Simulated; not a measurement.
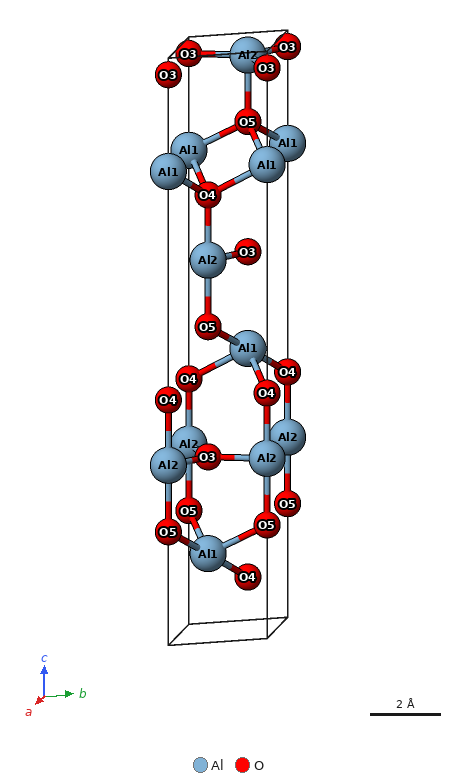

**Figure 1.** The structure (ball-and-stick view of the cell 3 times as large as that of the calculation, set on its symmetry axes, seen slightly off an axis; atoms are numbered from 1 in the order of the input). Near neighbours in the crystal (not all of them lie inside the picture): Al has 6 O at 1.96 to 1.98 Å; Al has 5 O at 1.73 to 1.96 Å; O has 3 Al at 1.73 Å; O has 4 Al at 1.92 to 1.98 Å.

## Al$_{2}$O$_{3}$: a changed input and its effect

System: Al$_{2}$O$_{3}$ (R3m, 5 atoms in the cell).
Method of run A: DFT LDA, scalar-relativistic, plane waves, PAW, no spin polarisation.

The structure derives from a Materials Project entry. Text and figures count atoms from 1; the logs count them from 0 in places.

Input file, run A:
```yaml
crystal:
  lattice:
    - [1.500843248, 0.8665122532, 5.76671378]
    - [-1.500843248, 0.8665122532, 5.76671378]
    - [0.0, -1.7330245065, 5.76671378]
  atoms:
    - { symbol: Al, position: [0.80706128, 0.80706128, 0.80706128] }
    - { symbol: Al, position: [0.30673961, 0.30673961, 0.30673961] }
    - { symbol: O, position: [0.97182741, 0.97182741, 0.97182741] }
    - { symbol: O, position: [0.41787587, 0.41787587, 0.41787587] }
    - { symbol: O, position: [0.19349481, 0.19349481, 0.19349481] }
basis:
  ecutwfc: 420
kpoints:
  mp_grid: { grid: [12, 12, 12] }
hamiltonian:
  xc: lda
scf:
  occupations: { method: gaussian, width: 0.02 }
output:
  forces: true
  stress: true
  eigenvalues: true
  write_density: true
  write_potential: true
  elf: true
  volumetric_format: npy
```

Launched with:
```bash
dft run input.yaml --threads 1 --pin off --max-ram 2560MiB --backend cpu --events-out ev --progress --plain --runs-dir out
```

Hardware: 1 thread of Intel Xeon @ 2.70GHz, 189 GiB of memory available, shared host.

Output, shortened to warnings, some set-up lines, iterations and results (run A):
```
Basis set: ecut = 420 eV, 841 PW (Γ), FFT grids on a1−a2, a2, −a2+a3
Symmetry: 6 space group operations
k-points: 189 of 1728 (time reversal used)
Initial density: superposition of atomic densities (neutral atoms: chi_scale 0, normalization atom), corrected by the library's trained network
[...]
SCF iter   1: F=—  HF=-2699.368929 eV  |F-HF|=—  |Δ(HF+E_count)|=         —  Δρ=1.53e-2  dr2=9.43e-2  ethr=1.77e-3  ⟨swp⟩=6.2  Hψ=19338  notcnv=0
SCF iter   2: F=—  HF=-2699.341308 eV  |F-HF|=—  |Δ(HF+E_count)|=   2.76e-2  Δρ=2.94e-3  dr2=2.77e-3  ethr=3.93e-4  ⟨swp⟩=2.9  Hψ=7230  notcnv=0  defer=184
SCF iter   3: F=—  HF=-2699.340366 eV  |F-HF|=—  |Δ(HF+E_count)|=   9.42e-4  Δρ=1.10e-3  dr2=2.78e-4  ethr=1.16e-5  ⟨swp⟩=3.0  Hψ=5323  notcnv=0  defer=189
SCF iter   4: F=—  HF=-2699.340255 eV  |F-HF|=—  |Δ(HF+E_count)|=   1.10e-4  Δρ=7.30e-5  dr2=2.39e-6  ethr=1.16e-6  ⟨swp⟩=2.0  Hψ=4734  notcnv=0  defer=189
SCF iter   5: F=—  HF=-2699.340255 eV  |F-HF|=—  |Δ(HF+E_count)|=   5.31e-7  Δρ=1.71e-5  dr2=5.78e-8  ethr=9.97e-9  ⟨swp⟩=2.0  Hψ=4606  notcnv=0  defer=189
SCF iter   6: F=-2699.340255 eV  HF=-2699.340255 eV  |F-HF|=4.91e-9  |Δ(HF+E_count)|=   8.44e-9  Δρ=5.20e-6  dr2=6.86e-9  ethr=2.41e-10  ⟨swp⟩=9.1  Hψ=22651  notcnv=0
SCF 1 converged in 6 iterations: F = -2699.340255 eV  dr2 = 6.86e-9
SCF converged after 6 iterations
Free energy (F): -2699.340255 eV
Harris-Foulkes:  -2699.340255 eV  (|F-HF|=4.91e-9)
Internal energy: -2699.340255 eV  (E = F + TS)
E sigma→0 (E₀):  -2699.340255 eV
Fermi energy:    9.613166 eV
--- Per-component energies (eV) ---
  E_band       = 12.776737
  E_kinetic    = 586.121243
  E_local      = -1033.332652  (includes V_loc(G=0)·N_el)
  E_nonlocal   = 169.751091
  E_hartree    = 377.904059
  E_xc         = -301.072818
  E_vxc        = -344.732183  (∫ρ·V_xc dr)
  E_paw        = -1330.169885  (= ΣΔE_a)
  E_vpaw       = -120.846310  (= ΣTr[D̂ρ^β])
  E_aug_tail   = 0.007745  (compensation charges beyond the density's cutoff)
  E_ewald      = -1168.951235
  E_core_change = 0.402198  (= ΣΔE_core)
  E_smearing   = -0.000000  (= −TS)
  E_closure    = -0.000000  (closes the sum)
  Σ components = -2699.340255   (vs F -2699.340255, Δ=0.00e0)
--- Forces (eV/Å), atoms counted from 1 ---
  atom   1  Al    -0.00000000     0.00000000    -0.01855902
  atom   2  Al     0.00000000    -0.00000000     0.00718255
  atom   3  O      0.00000000    -0.00000000     0.00049459
  atom   4  O     -0.00000000    -0.00000000     0.01406623
  atom   5  O      0.00000000     0.00000000    -0.00319387
  max |Σ_I F_I| component: 9.53e-6 eV/Å
--- Stress (GPa, compression-positive) ---
       -3.667218       0.000000       0.000000
        0.000000      -3.667218       0.000000
        0.000000       0.000000      -4.398187
  P = ⅓ Tr σ = -3.9109 GPa (-39.109 kbar)
```

Run B used a changed input.

The two runs side by side:

| quantity | run A | run B |
| --- | --- | --- |
| outcome | converged | converged |
| free energy per atom (eV) | −539.8681 | −556.8627 |
| gap on the mesh (eV) | 4.22 | 4.30 |
| pressure (GPa) | −3.91 | 7.67 |
| largest force (eV/Å) | 0.019 | 0.078 |
| SCF iterations | 6 | 6 |
| irreducible k-points | 189 | 189 |
| plane waves at Γ | 841 | 841 |
| wall time (shared host) | 22 s | 16 s |

Which change of the input explains these differences?

The change (lines with − go, lines with + come):
```diff
-  xc: lda
+  xc: pbe
+  populations: true
```

The total energies belong to different methods, so their difference says nothing on which is more stable or more accurate. The gap on the mesh goes from 4.22 to 4.30 eV. The pressure goes from −3.91 to 7.67 GPa. The largest force goes from 0.019 to 0.078 eV/Å. The functional changes from LDA to PBE. Along LDA, PBEsol, PBE and RPBE the binding weakens and the preferred volume grows, so the same cell is under more pressure with the later ones. The number of SCF iterations is the same.

Output, shortened to warnings, some set-up lines, iterations and results (run B):
```
Basis set: ecut = 420 eV, 841 PW (Γ), FFT grids on a1−a2, a2, −a2+a3, exchange–correlation on 48×90×48 points (8 copies of the dense FFT grid, shifted against one another)
Symmetry: 6 space group operations
k-points: 189 of 1728 (time reversal used)
Initial density: superposition of atomic densities (neutral atoms: chi_scale 0, normalization atom), corrected by the library's trained network
[...]
SCF iter   1: F=—  HF=-2784.313699 eV  |F-HF|=—  |Δ(HF+E_count)|=         —  Δρ=2.55e-3  dr2=4.12e-3  ethr=1.77e-3  ⟨swp⟩=6.2  Hψ=19283  notcnv=0
SCF iter   2: F=—  HF=-2784.313348 eV  |F-HF|=—  |Δ(HF+E_count)|=   3.51e-4  Δρ=9.55e-4  dr2=3.26e-4  ethr=1.72e-5  ⟨swp⟩=2.7  Hψ=7442  notcnv=0  defer=189
SCF iter   3: F=—  HF=-2784.313528 eV  |F-HF|=—  |Δ(HF+E_count)|=   1.81e-4  Δρ=3.58e-4  dr2=2.85e-5  ethr=1.36e-6  ⟨swp⟩=2.9  Hψ=4915  notcnv=0  defer=189
SCF iter   4: F=—  HF=-2784.313547 eV  |F-HF|=—  |Δ(HF+E_count)|=   1.88e-5  Δρ=6.60e-5  dr2=8.30e-7  ethr=1.19e-7  ⟨swp⟩=2.1  Hψ=4750  notcnv=0  defer=189
SCF iter   5: F=-2784.313548 eV  HF=-2784.313548 eV  |F-HF|=2.92e-8  |Δ(HF+E_count)|=   7.22e-7  Δρ=1.31e-5  dr2=4.41e-8  ethr=3.46e-9  ⟨swp⟩=2.0  Hψ=4744  notcnv=0  defer=189
SCF iter   6: F=-2784.313548 eV  HF=-2784.313548 eV  |F-HF|=7.59e-11  |Δ(HF+E_count)|=   4.11e-8  Δρ=3.86e-6  dr2=4.83e-9  ethr=1.84e-10  ⟨swp⟩=8.7  Hψ=22595  notcnv=0
SCF 1 converged in 6 iterations: F = -2784.313548 eV  dr2 = 4.83e-9
SCF converged after 6 iterations
Free energy (F): -2784.313548 eV
Harris-Foulkes:  -2784.313548 eV  (|F-HF|=7.59e-11)
Internal energy: -2784.313548 eV  (E = F + TS)
E sigma→0 (E₀):  -2784.313548 eV
Fermi energy:    10.002293 eV
--- Per-component energies (eV) ---
  E_band       = 20.141138
  E_kinetic    = 590.606652
  E_local      = -1034.181092  (includes V_loc(G=0)·N_el)
  E_nonlocal   = 162.776148
  E_hartree    = 382.797087
  E_xc         = -306.227170
  E_vxc        = -347.702576  (∫ρ·V_xc dr)
  E_paw        = -1411.141549  (= ΣΔE_a)
  E_vpaw       = -116.959069  (= ΣTr[D̂ρ^β])
  E_aug_tail   = 0.007610  (compensation charges beyond the density's cutoff)
  E_ewald      = -1168.951235
  E_smearing   = -0.000000  (= −TS)
  E_closure    = 0.000000  (closes the sum)
  Σ components = -2784.313548   (vs F -2784.313548, Δ=0.00e0)
--- Forces (eV/Å), atoms counted from 1 ---
  atom   1  Al    -0.00000000     0.00000000    -0.02162542
  atom   2  Al     0.00000000    -0.00000000     0.00267472
  atom   3  O      0.00000000     0.00000000    -0.00910930
  atom   4  O     -0.00000000     0.00000000    -0.05018081
  atom   5  O      0.00000000    -0.00000000     0.07822850
  max |Σ_I F_I| component: 1.23e-5 eV/Å
--- Stress (GPa, compression-positive) ---
        8.051214       0.000000       0.000000
        0.000000       8.051214       0.000000
        0.000000       0.000000       6.921265
  P = ⅓ Tr σ = 7.6746 GPa (76.746 kbar)
--- Löwdin populations: 5 sites ---
  site symbol       q [e]
     0     Al      1.7423
     1     Al      1.6634
     2      O      6.8480
     3      O      6.7754
     4      O      6.7881
  spilling = 0.007619 (of n_electrons = 24.000000)
```

For run B: The cell is under a pressure of 7.7 GPa at this level, so it is not at its volume of zero pressure.
